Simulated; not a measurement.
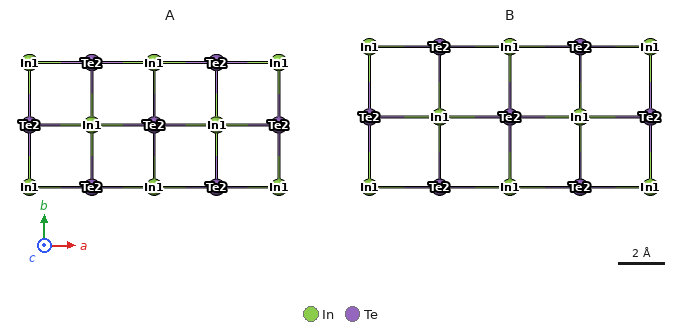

Two geometries of a crystal of InTe (a generated structure, set up in Fm-3m) (coarse preliminary run), drawn at one scale. One is the start of a relaxation, the other its converged end. Style: ball-and-stick. Shown: the conventional cell (4 times the calculation's cell), repeated 2 × 1 × 1 with one cell outlined, along the c axis. Lengths and directions refer to the drawn axes.

All numbers below come from DFT r2SCAN, scalar-relativistic, plane waves, PAW. Settings: plane-wave cutoff 500 eV; k-point mesh 6 × 6 × 6; occupations gaussian; smearing width 0.1 eV; no spin polarisation; cell and atoms relaxed; force threshold 0.05 eV/Å; at most 60 steps.

Question: Which of the two is the end point?

Answer: Structure B is the relaxed one. Case: Y → In on all its sites, cell and atoms relaxed. Over 4 accepted moves (5 points after the start) the energy falls by 1.570 eV per cell of the calculation. All forces vanish by symmetry, so only the cell relaxes. The pressure goes from 38.80 to 0.01 GPa. At 1 point the geometry stayed and the basis and grid were re-selected for the new cell (energy shift of 5.7 meV per cell of the calculation at most each time). The atoms keep their places relative to the cell (all moves are under 0.005 Å). Cell: a = b = c 5.530 → 6.229 Å (+12.6 %). Volume +42.9 %. Some distances before and after: In1–Te2 2.765 → 3.115 Å. The space group stays Fm-3m (No. 225).

The r2SCAN cell relaxation behind this (2 atoms in its input) took 15 s of wall time on one thread of Arm Neoverse V2, with a peak memory of 0.53 GiB. Command: `dft run input.yaml --threads 1 --pin off --max-ram 2560MiB --backend cpu --events-out ev --progress --plain --runs-dir out`. The host was shared, so the time is rough. The program was a development build.
